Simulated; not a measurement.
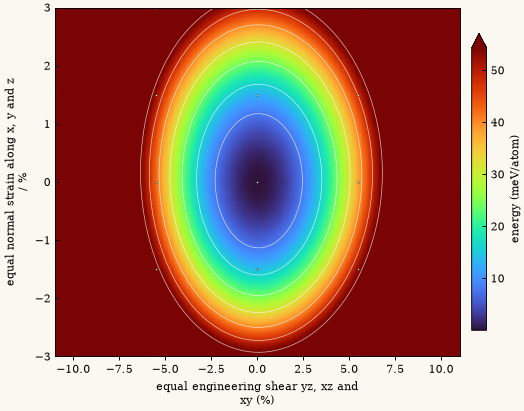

AlGaN₂ (P-4m2, No. 115; 4 atoms in the cell). The energy is mapped over two homogeneous strains (x along [1 0 0], y along [0 1 0], z along [0 0 1] of the conventional cell). Coordinates scanned: (1) equal engineering shear yz, xz and xy; (2) equal normal strain along x, y and z. Relaxed at each point: the atoms inside the fixed cell. The grid has 5 × 5 points. Points are written as (first, second). All energies are given in meV/atom relative to the lowest grid point. All numbers below come from an electronic-structure code, DFT PBEsol, scalar-relativistic, plane waves, PAW. Settings: cutoff 520 eV, k-mesh 8×8×6 in the order of the run's cell vectors, gaussian smearing 0.05 eV, no spin polarisation.

The picture shows a smooth colour map with a few white contour lines, dots at the grid points, one colour for all values above the top of the scale. Between grid points the surface is interpolated.

### Where is the minimum, and how stiff is the crystal against these two strains (in GPa)?

The interpolated minimum is at 0.0 % and 0.0 %. Divided by the cell volume of 43.7 Å³, the second derivatives of the energy there are about 390 GPa along the first strain and 1700 GPa along the second, with a cross term of about 0 GPa (relaxed ions). Round the minimum the two coordinates are nearly uncoupled.

PAW datasets: the set soft_1.

Timing: the run behind this (4 atoms in its input) took 19 min on one thread of Arm Neoverse V2. Command: `dft run input.yaml --threads 1 --pin off --max-ram 2048MiB --backend cpu --events-out ev --progress --plain --runs-dir out`. The host was shared with other jobs. The program was a development build.
